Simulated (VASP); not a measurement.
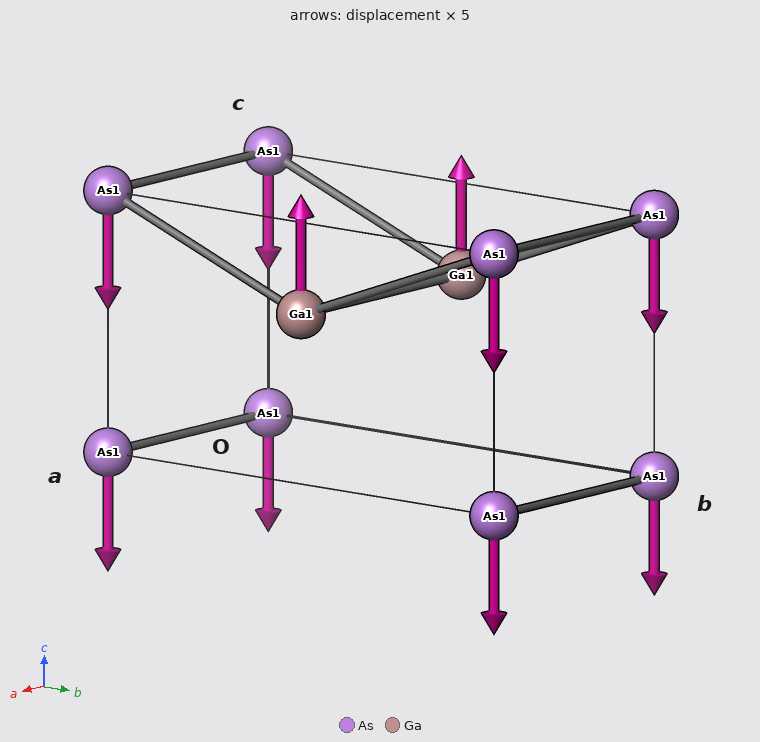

The structure has space group Pmm2 (No. 25), but lies close to a more symmetric one; the arrows, set on the atoms' surfaces, show each atom's displacement from its place in that idealised structure, magnified. Crystal: GaAs, a cell listed in the Materials Project, as set up for an electronic-structure calculation. Symmetry computed with spglib at a tolerance of 0.002 Å; standard conventional cell.

```xyz
2
Lattice="2.6751 0.0000 0.0000 0.0000 5.2695 0.0000 0.0000 0.0000 2.8221" Properties=species:S:1:pos:R:3 pbc="T T T"
As    0.0000    0.0000    0.0017
Ga    0.0000    2.6347    1.8326
```

Q: Which is the most symmetric group that a search with looser tolerances finds (in steps up to 1 Å, at an angle tolerance of 8°, moving no atom by more than 0.6 Å)?

A: Pmmm (No. 47), orthorhombic, found at a tolerance of 0.85 Å. The actual group is a subgroup of index 2: the point group loses a factor 2 (mmm to mm2), and all translations are kept.

Q: How large is the distortion?

A: Largest displacements (atoms of each element counted in list order): As1 0.21 Å, Ga1 0.21 Å; root mean square 0.21 Å; the largest principal strain of the cell against the idealised metric is under 0.05 %.

The PBE single point behind this (2 atoms in its input) took 18 s (wall time) on one MPI rank of Intel Xeon 6975P-C (Granite Rapids). Command: `mpirun -np 1 vasp_std > vasp.out`. The host was shared, so the time is rough.
